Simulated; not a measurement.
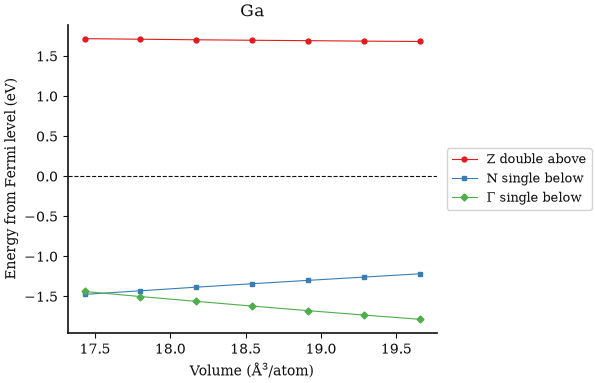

Levels at named k points against volume, from the Fermi level of each run. Each is named by its point, its degeneracy (spin aside) and its side of the Fermi level at the middle volume, where it is the nearest level on that side.

System: Ga, space group C2/c (No. 15), 2 atoms in the primitive cell. The cell is scaled at fixed shape and fractional positions; at the middle volume, a = 4.26 Å, b = 4.26 Å, c = 3.33 Å, α = 90.66°, β = 90.66°, γ = 142.09°. Computed with an electronic-structure code: PBE, built-in PAW, no spin polarisation, no spin-orbit coupling, 10×10×8 k mesh, 420 eV cutoff, Fermi-Dirac smearing of 0.05 eV.

### How does each level move against the Fermi level from 17.43 Å³/atom to 19.66 Å³/atom?

Z double above goes from +1.72 to +1.68 eV, N single below goes from −1.48 to −1.22 eV and Γ single below goes from −1.44 to −1.79 eV.

```
       volume  Z double above (eV)  N single below (eV)  Γ single below (eV)
17.43 Å³/atom                 1.72                −1.48                −1.44
17.80 Å³/atom                 1.71                −1.43                −1.50
18.17 Å³/atom                 1.70                −1.39                −1.56
18.54 Å³/atom                 1.70                −1.34                −1.62
18.91 Å³/atom                 1.69                −1.30                −1.68
19.28 Å³/atom                 1.69                −1.26                −1.73
19.66 Å³/atom                 1.68                −1.22                −1.79
```

This isn't the form of Ga at room conditions, which is orthorhombic. The Fermi level is that of this mesh and smearing. The pressure runs from 6 to −1 GPa along the series.

Wall-clock times with 2 atoms in the input: PBE single point (6 runs), 3.4 to 3.8 s each on 2 threads of Arm Neoverse V2; PBE band structure, 6.5 s on 2 threads of Arm Neoverse V1. Launch command of the longest: `dft run input.yaml --threads 2 --pin off --max-ram 5632MiB --backend cpu --events-out ev --progress --plain --runs-dir out`. This isn't a like-for-like benchmark. The hosts were shared, so the times are rough. The program was a development build.
